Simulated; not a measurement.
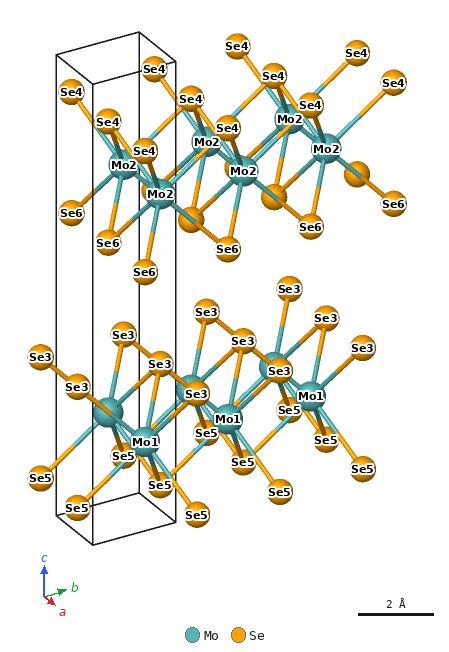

The starting point is a crystal of MoSe2 (set up in P6_3/mmc). The picture is a ball-and-stick view of the cell of the calculation, repeated 2 × 3 × 1 with one cell outlined, seen slightly off an axis.

These are results of DFT PBE+D3(BJ), scalar-relativistic, plane waves, PAW, not measurements. Set-up: plane-wave cutoff 420 eV; k-point mesh 9 × 9 × 2; occupations gaussian; smearing width 0.02 eV; no spin polarisation.

Change: Biaxial strain in the a–b plane, +4.5 %, is applied. The c axis and the atoms are relaxed.

Q: What is the effect?

A: Energy change: +50.5 meV per atom. Pressure: 0.0 GPa before, −5.7 GPa after. The principal stresses (compression positive) are 0.0 GPa along c and −8.5 GPa across it. The gap on the k-mesh goes from 0.85 to 0.44 eV. The volume changes by +7.3 %, with a = b 3.277 → 3.425 Å (+4.5 %), c 12.738 → 12.512 Å (−1.8 %). The largest moves relative to the cell, 0.020 Å, are those of Se3, Se4, Se5 and Se6. Se3 goes along −c. Mo stays in place. Some distances before and after: Mo–Se 2.526 → 2.559 Å. The space group stays P6_3/mmc (No. 194).

Drawn alike, the variant:

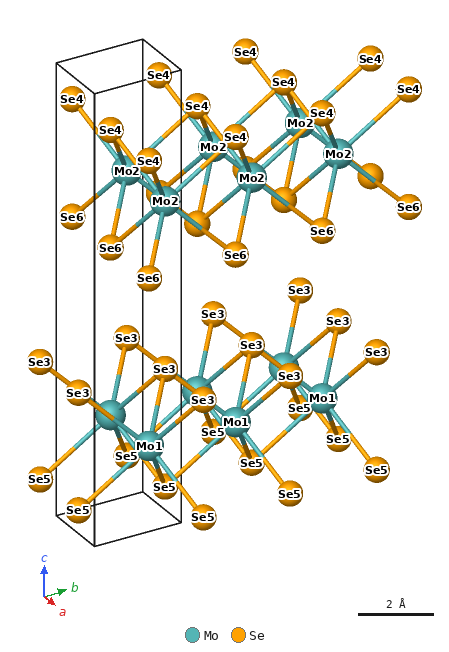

Wall times with 6 atoms in the input, where recorded: PBE+D3(BJ) single point, 12 s on one thread of Intel Xeon Platinum 8259CL (Skylake/Cascade Lake); PBE+D3(BJ) cell relaxation, 53 s on one thread (processor not recorded). The times give a sense of scale, and aren't a controlled comparison. Some hosts were shared, so the times are rough. The program was a development build.
